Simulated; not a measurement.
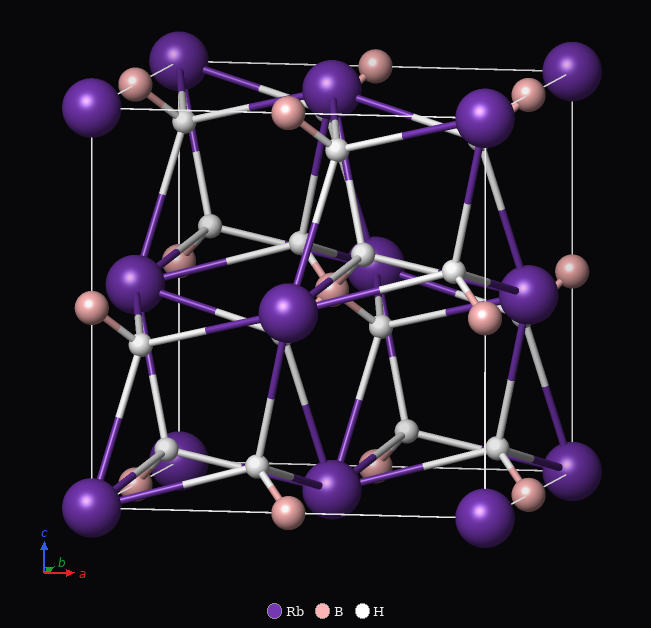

The crystal in a ball-and-stick representation, seen slightly off an axis. Atoms at the boundary of the conventional unit cell (the box) are drawn once for each face, edge or corner they touch.

RbBH$_{4}$, space group F-43m (No. 216), a = 6.933 Å, b = 6.933 Å, c = 6.933 Å, α = 90.00°, β = 90.00°, γ = 90.00°. Its origin is a structure listed in the Materials Project. Earlier steps of the study, as a rule a relaxation of our own, may have changed the cell and positions, so they can lie some per cent off the listed ones. It went into a calculation with the program.

This one geometry was computed with an electronic-structure code (DFT, plane waves, PAW) at six levels of theory: HSE06, PBE with spin-orbit coupling, PBE0, dielectric-dependent PBE0 (fraction 1/eps_inf of PBE), r2SCANh and PBE. It was relaxed beforehand with r2SCAN.

### How does the band gap change with the level of theory?

PBE with spin-orbit coupling: a gap of 6.09 eV, indirect; PBE: a gap of 6.09 eV, indirect; r2SCANh: a gap of 7.21 eV, indirect; HSE06: a gap of 7.34 eV, indirect; PBE0: a gap of 8.10 eV, indirect; dielectric-dependent PBE0 (fraction 1/eps_inf of PBE): a gap of 9.61 eV, indirect.

### Collect the results in a table.

| level | cutoff (eV) | k-mesh of the run's cell | gap (eV) | pressure (GPa) |
| --- | --- | --- | --- | --- |
| HSE06 | 420 | 4×4×4 | 7.34 | 0.4 |
| PBE with spin-orbit coupling | 420 | 6×6×6 | 6.09 | 0.9 |
| PBE0 | 420 | 4×4×4 | 8.10 | 0.3 |
| dielectric-dependent PBE0 (fraction 1/eps_inf of PBE) | 420 | 4×4×4 | 9.61 | -0.1 |
| r2SCANh | 500 | 4×4×4 | 7.21 | -0.1 |
| PBE | 420 | 6×6×6 | 6.09 | 0.9 |

Gaps are taken on the k-mesh or band path of each run.

Cost: 6 timed runs behind this (inputs of 6 atoms) took 1.4 to 18 s of wall time each (median 13 s), on 4 threads of Arm Neoverse V2. Among them: PBE band structure, 1.4 s; PBE0 single point, 13 s; HSE06 single point, 13 s; r2SCANh single point, 17 s. Launch command: `dft run input.yaml --threads 4 --pin off --max-ram 5529MiB --backend cpu --events-out ev --progress --plain --runs-dir out`. This isn't a like-for-like benchmark. The hosts were shared, so the times are rough. The program was a development build.
